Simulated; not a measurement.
Take the following structure.

```cif
data_structure
_symmetry_space_group_name_H-M 'F m -3 m'
_symmetry_Int_Tables_number 225
_cell_length_a 4.1694
_cell_length_b 4.1694
_cell_length_c 4.1694
_cell_angle_alpha 90.000
_cell_angle_beta 90.000
_cell_angle_gamma 90.000
_cell_volume 72.48
loop_
_atom_site_label
_atom_site_type_symbol
_atom_site_symmetry_multiplicity
_atom_site_Wyckoff_symbol
_atom_site_fract_x
_atom_site_fract_y
_atom_site_fract_z
_atom_site_occupancy
Al1 Al 4 a 0.00000 0.00000 0.00000 1
```

Say what kind of structure these coordinates give.

The element is aluminium. Its lattice is face-centred cubic, its space group Fm-3m (No. 225). The structure is of the kind named face-centred cubic (Cu type). The cell holds four atoms. Taking every contact within bonding distance, one finds Al 12.

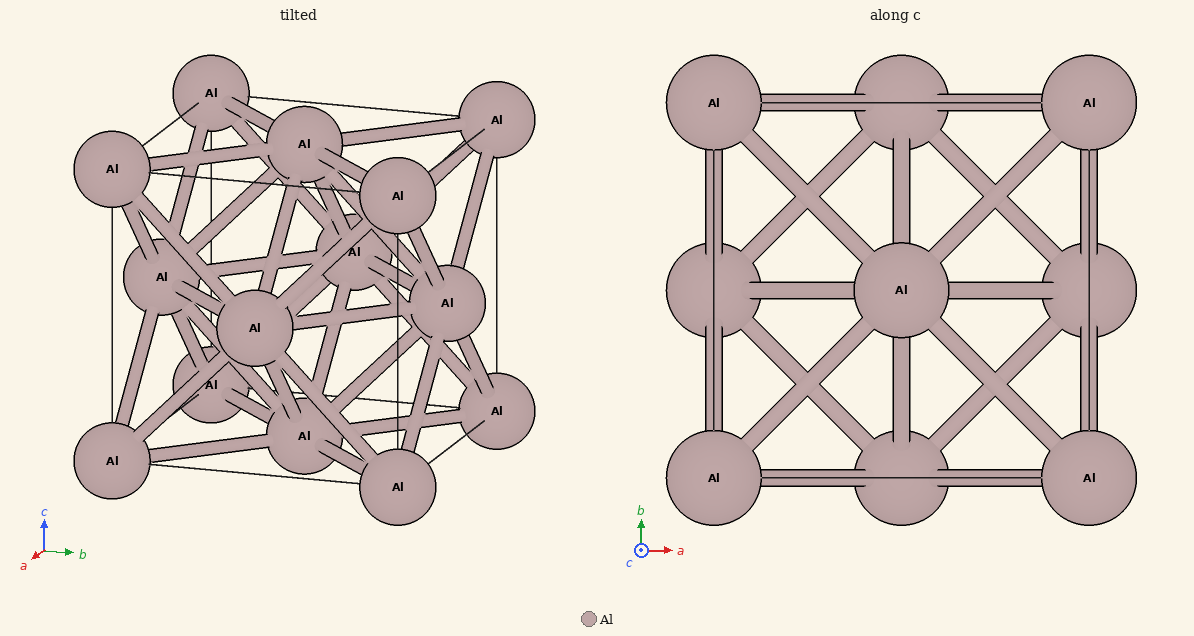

An orthographic ball-and-stick view of the structure, slightly off an axis and along the c axis. Thin lines show the conventional unit cell, with boundary atoms drawn in all their periodic places. Colours: aluminium light grey.

Starting structure: a structure as deposited in the Crystallography Open Database. The cell was then strained or its atoms displaced on purpose. The program was used for an electronic-structure calculation on it.

At this level of theory the run's own cell isn't at rest (stretched, at -7 GPa), so its distances can differ from those at equilibrium, the more so the softer the solid.

Run time: the PBEsol single point behind this needed 2 s of wall time on one thread of Arm Neoverse V1, with a peak memory of 0.28 GiB. The command was `dft run input.yaml --threads 1 --pin off --max-ram 2560MiB --backend cpu --events-out ev --progress --plain --runs-dir out`. The host was shared, and the program was a development build.
